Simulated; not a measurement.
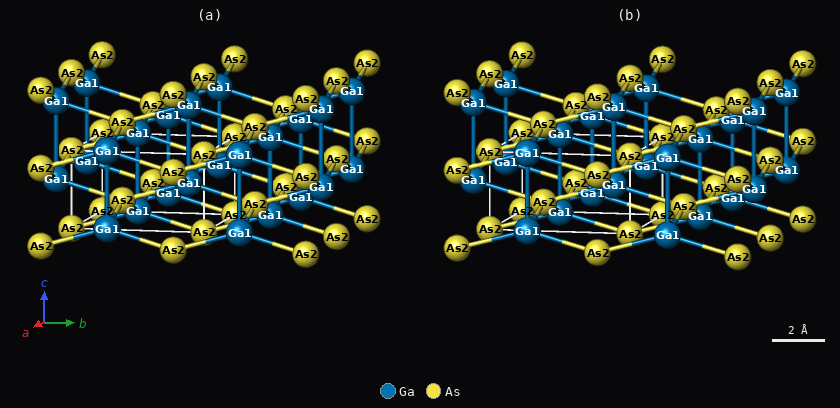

Left: a symmetric starting cell of GaAs (made from another compound by putting As in place of Sb). Right: the same structure after one change, at the same scale. The picture is a ball-and-stick view of the conventional cell (2 times the calculation's cell), repeated 2 × 2 × 2 with one cell outlined, seen slightly off an axis. Lengths and directions refer to the drawn axes.

Computed with DFT PBEsol, scalar-relativistic, plane waves, PAW. (plane-wave cutoff 420 eV; k-point mesh 16 × 16 × 16; occupations gaussian; smearing width 0.1 eV; no spin polarisation)

**What was changed?**

The cell is strained by −0.1 % along c and +5.9 % across it (volume +12.0 %), the atoms keeping their fractional coordinates. No relaxation follows. The starting cell wasn't computed here and needn't be at equilibrium, so the pressure needn't be due to the change alone.

**What does the change do?**

Some distances before and after: As–Ga 2.734 → 2.883 Å. The space group stays I-4m2 (No. 119). The pressure is −10.9 GPa (not all of it need come from the change, since the unchanged cell can be under pressure at this level too). The principal stresses (compression positive) are −10.2 GPa along c and −11.3 GPa across it. All forces vanish by symmetry.

Cost: the PBEsol single point behind this (2 atoms in its input) took 21 s of wall time on one thread (processor not recorded). The program was a development build.
